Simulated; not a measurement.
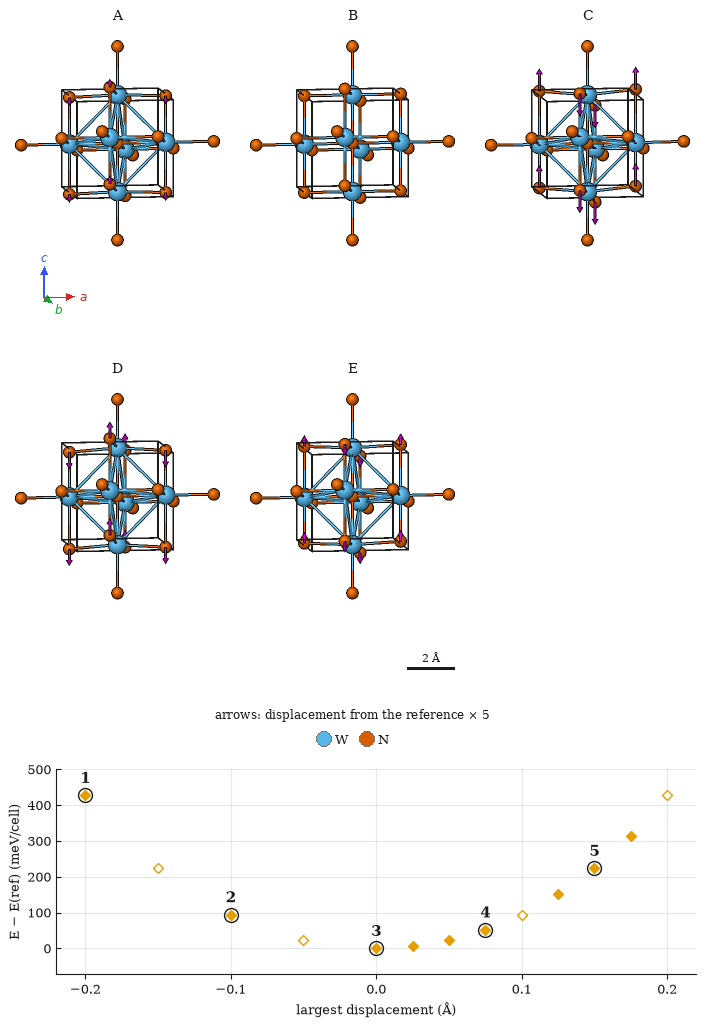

Energy scan for crystalline W3N4 (Pm-3m), in which a normal mode at the zone centre (one arbitrary combination within a set of 3 degenerate modes) is frozen in with the cell fixed, the amplitude being the largest displacement of an atom. The frames are shuffled; the numbered points of the plot belong to them. Hollow markers are points alike by symmetry, not computed again. Style: ball-and-stick. Shown: the cell of the calculation, along the b axis, with a slight tilt. Purple arrows: displacements from the reference.

Level of theory: DFT PBE, scalar-relativistic, plane waves, PAW. Settings: plane-wave cutoff 420 eV; k-point mesh 10 × 10 × 10; occupations gaussian; smearing width 0.15 eV; no spin polarisation. Energies (free energies at the smearing named) are counted from the relaxed crystal.

Q: Match the frames to the points.

A: Point 1 is frame C (the amplitude −0.20 Å, 428 meV/cell); 2 is frame E (the amplitude −0.10 Å, 94 meV/cell); 3 is frame B (the amplitude 0.00 Å, 0 meV/cell); 4 is frame A (the amplitude 0.075 Å, 52 meV/cell); 5 is frame D (the amplitude 0.15 Å, 224 meV/cell). The harmonic wavenumber of the mode is 398 cm⁻¹, a stable vibration. Of the computed points the lowest is at the amplitude 0.00 Å, 0 meV/cell. At the ends of the scan the energy is 428 meV/cell (−0.20 Å) and 428 meV/cell (0.20 Å). The well is symmetric. At the highest point the shortest interatomic distance is 1.89 Å, against 2.11 Å in the reference.

Wall times, where recorded: PBE single point (9 runs, 7 atoms), 8.1 to 48 s each; PBE phonon run, 8.5 min. They ran on 2 threads of Intel Xeon at 2.5 GHz (Skylake/Cascade Lake). Launch command: `dft run input.yaml --threads 2 --pin off --max-ram 5120MiB --backend cpu --events-out ev --progress --plain --runs-dir out`. This isn't a like-for-like benchmark. The hosts were shared, so the times are rough. The program was a development build.
